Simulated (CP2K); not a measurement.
# ZrB2: 6 runs along one coordinate

System: ZrB2 (3 atoms in the cell).
Method: Kohn-Sham DFT of a periodic cell, PBEsol, GTH-PBE with UZH-TZVP basis, no spin polarisation (CP2K 2026.2).

The 6 runs differ only in the geometry, by an even scaling of the cell at fixed fractional positions. The structure derives from an entry of the Crystallography Open Database.

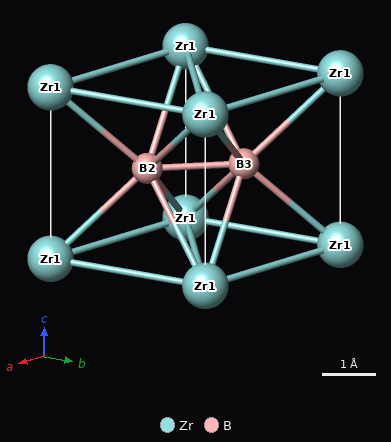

Figure 1. The structure of run 4 (ball-and-stick view of the cell of the calculation, seen at an oblique angle; atoms are numbered from 1 in the order of the input). An atom can appear more than once, as a periodic image.

## Input of run 4
```
&GLOBAL
  PROJECT zrb2_eos
  RUN_TYPE ENERGY_FORCE
  PRINT_LEVEL LOW
&END GLOBAL
&FORCE_EVAL
  METHOD QS
  STRESS_TENSOR ANALYTICAL
  &DFT
    BASIS_SET_FILE_NAME BASIS_MOLOPT_UZH
    POTENTIAL_FILE_NAME POTENTIAL_UZH
    WFN_RESTART_FILE_NAME previous-RESTART.kp
    &MGRID
      CUTOFF 450
      REL_CUTOFF 60
      NGRIDS 5
    &END MGRID
    &QS
      METHOD GPW
      EPS_DEFAULT 1.0E-10
    &END QS
    &KPOINTS
      SCHEME MONKHORST-PACK 10 10 8
      GAMMA_CENTERED T
      SYMMETRY T
      SYMMETRY_BACKEND SPGLIB
    &END KPOINTS
    &SCF
      SCF_GUESS RESTART
      EPS_SCF 1.0E-6
      MAX_SCF 100
      ADDED_MOS 15
      CHOLESKY OFF
      EPS_EIGVAL 1.0E-7
      &DIAGONALIZATION ON
        ALGORITHM STANDARD
      &END DIAGONALIZATION
      &MIXING ON
        METHOD BROYDEN_MIXING
        ALPHA 0.4
        BETA 1.5
        NBUFFER 8
      &END MIXING
      &SMEAR ON
        METHOD FERMI_DIRAC
        ELECTRONIC_TEMPERATURE [K] 580.226
      &END SMEAR
    &END SCF
    &XC
      &XC_FUNCTIONAL
        &GGA_X_PBE_SOL
        &END GGA_X_PBE_SOL
        &GGA_C_PBE_SOL
        &END GGA_C_PBE_SOL
      &END XC_FUNCTIONAL
    &END XC
    &PRINT
      &KPOINTS ON
      &END KPOINTS
      &MULLIKEN ON
      &END MULLIKEN
      &MO ON
        ENERGIES T
        OCCUPATION_NUMBERS T
        &EACH
          QS_SCF 0
        &END EACH
        ADD_LAST NUMERIC
      &END MO
    &END PRINT
  &END DFT
  &SUBSYS
    &CELL
      A 3.1909939893 0.0000000000 0.0000000000
      B -1.5954969947 2.7634818581 0.0000000000
      C 0.0000000000 0.0000000000 3.5563980329
      PERIODIC XYZ
    &END CELL
    &COORD
      SCALED
      Zr  0.0000000000 0.0000000000 0.0000000000
      B   0.6666666667 0.3333333333 0.5000000000
      B   0.3333333333 0.6666666667 0.5000000000
    &END COORD
    &KIND Zr
      BASIS_SET TZVP-MOLOPT-PBE-GTH-q12
      POTENTIAL GTH-PBE-q12
    &END KIND
    &KIND B
      BASIS_SET TZVP-MOLOPT-PBE-GTH-q3
      POTENTIAL GTH-PBE-q3
    &END KIND
    &PRINT
      &ATOMIC_COORDINATES ON
      &END ATOMIC_COORDINATES
      &CELL ON
      &END CELL
    &END PRINT
  &END SUBSYS
  &PRINT
    &FORCES ON
    &END FORCES
    &STRESS_TENSOR ON
    &END STRESS_TENSOR
  &END PRINT
&END FORCE_EVAL
```

Command:
```bash
OMP_NUM_THREADS=1 cp2k.psmp -i zrb2_eos.inp -o zrb2_eos.out
```

Run 2 differs from it as follows:
```diff
-      A 3.1909939893 0.0000000000 0.0000000000
-      B -1.5954969947 2.7634818581 0.0000000000
-      C 0.0000000000 0.0000000000 3.5563980329
+      A 3.1271569103 0.0000000000 0.0000000000
+      B -1.5635784551 2.7081973259 0.0000000000
+      C 0.0000000000 0.0000000000 3.4852509034
```

## Results, with one run withheld

```csv
run,volume per atom (Å³),"free energy per atom, from the lowest run given (meV)",pressure (GPa)
1,9.634,23.58,15.26
2,9.839,?,?
3,10.044,0.00,3.51
4,10.454,3.73,−6.14
5,10.659,14.29,−10.30
6,10.864,29.92,−14.08
```

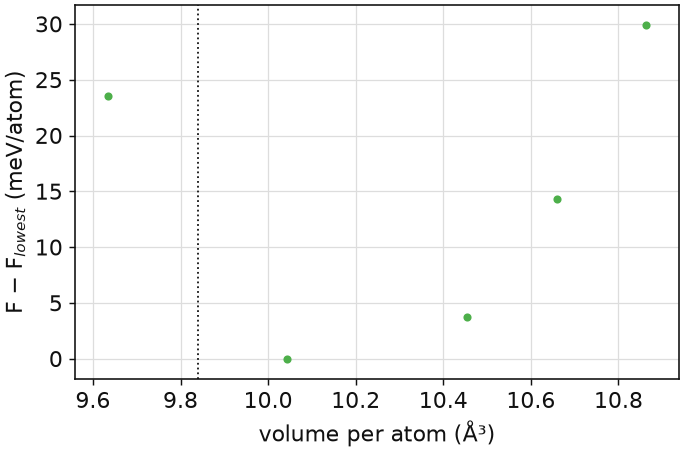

Figure 2. Free energy per atom of the runs given; the dotted line marks run 2.

Estimate the energy of run 2 from the others.

A cubic polynomial in V^(−2/3) (the Birch–Murnaghan form), fitted to the 5 runs given, misses them by under 0.01 meV per atom. With x = V^(−2/3) − 0.21103 Å⁻², it reads F = −0.26491 − 1406.7 x + 3.9065e+05 x² − 1.1939e+05 x³ (meV per atom). At run 2 it gives 8.03 meV per atom, and the run itself gives 8.02. The slope of the fit gives a pressure −dF/dV of 9.12 GPa there, and the run prints 9.06 GPa. The two needn't agree exactly: the fit is approximate, and the printed stress is taken on a finite basis. The fit has its minimum at 10.185 Å³ per atom, where V d²F/dV² gives 247 GPa. Cell shape and fractional positions are held, so this is the stiffness under even scaling; the relaxed bulk modulus wasn't computed.

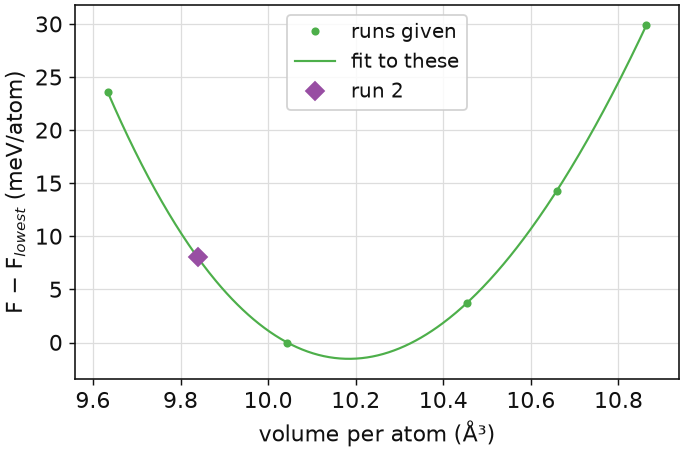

Figure 3. The fit and the withheld run.

## Some lines of the output (run 2)
```
[...]
  Total energy:                                               -52.35578639956165
  Total energy (extrapolated to T->0):                        -52.35573791159563
 MO| E(Fermi):            0.489228 a.u.         13.312584 eV
 MO| Band gap:            0.224953 a.u.          6.121272 eV
 MO| Band gap:            0.198338 a.u.          5.397060 eV
 MO| Band gap:            0.109610 a.u.          2.982627 eV
 MO| Band gap:            0.238403 a.u.          6.487284 eV
 MO| Band gap:            0.246670 a.u.          6.712243 eV
 MO| Band gap:            0.204782 a.u.          5.572404 eV
 MO| Band gap:            0.152223 a.u.          4.142199 eV
 MO| Band gap:            0.257320 a.u.          7.002029 eV
 MO| Band gap:            0.188366 a.u.          5.125699 eV
 MO| Band gap:            0.173956 a.u.          4.733571 eV
 MO| Band gap:            0.125572 a.u.          3.416996 eV
```

Run times: 6 timed runs behind this (PBEsol single point; inputs of 3 atoms) needed 1.7 to 2.5 min of wall time each (median 2.1 min), on one thread of Arm Neoverse V2. The hosts were shared with other jobs.
